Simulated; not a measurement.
Cell and atoms:

```xyz
10
Lattice="4.8310 0.0000 0.0000 0.0000 4.7000 0.0000 -1.2271 0.0000 4.8333" Properties=species:S:1:pos:R:3 pbc="T T T"
Mg    0.6376    0.0000    3.3805
Mg    2.9664    0.0000    1.4528
C     2.9287    0.0000    3.6883
C     0.6752    0.0000    1.1450
C     0.0000    0.0000    0.0000
Mg    3.0531    2.3500    3.3805
Mg    0.5509    2.3500    1.4528
C     0.5132    2.3500    3.6883
C     3.0907    2.3500    1.1450
C     2.4155    2.3500    0.0000
```

### Before looking at a picture, describe the arrangement of atoms.

Chemical formula Mg2C3. The structure has C2/m (No. 12) symmetry and a base-centred monoclinic lattice. In the cell are 4 Mg, 6 C, which makes 2 formula units. Within bonding distance, the neighbour counts come to Mg 6 and C 4 to 6 (mean 5.3).

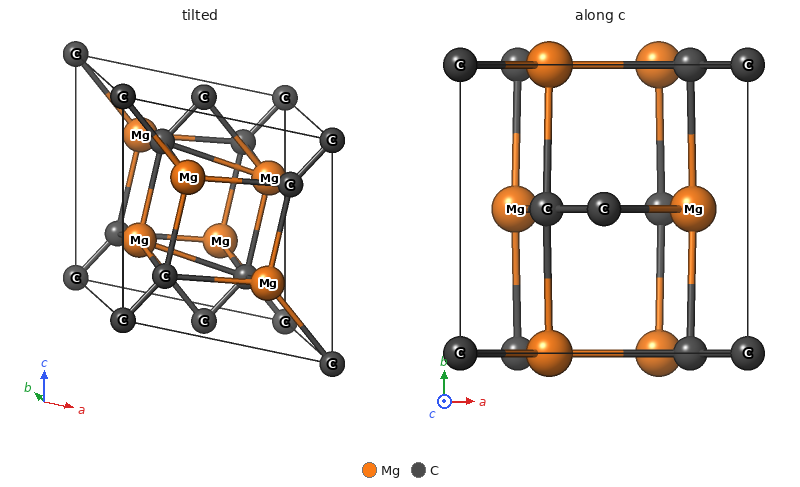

Drawn in the ball-and-stick manner and seen slightly off an axis and along the c axis. One conventional unit cell is outlined, and atoms on its boundary appear in each equivalent place. Colours: magnesium orange, carbon dark grey.

The initial geometry was a structure as deposited in the Crystallography Open Database. The atoms were relaxed in a fixed cell with DFT, PBE, plane-wave PAW, scalar-relativistic.

Time and hardware: the run behind this (5 atoms in its input) took 25 s of wall time on one thread of Arm Neoverse V2, with a peak memory of 0.42 GiB. The command was `dft run input.yaml --threads 1 --pin off --max-ram 3072MiB --backend cpu --events-out ev --progress --plain --runs-dir out`. The host was shared, so the time is rough. The program was a development build.
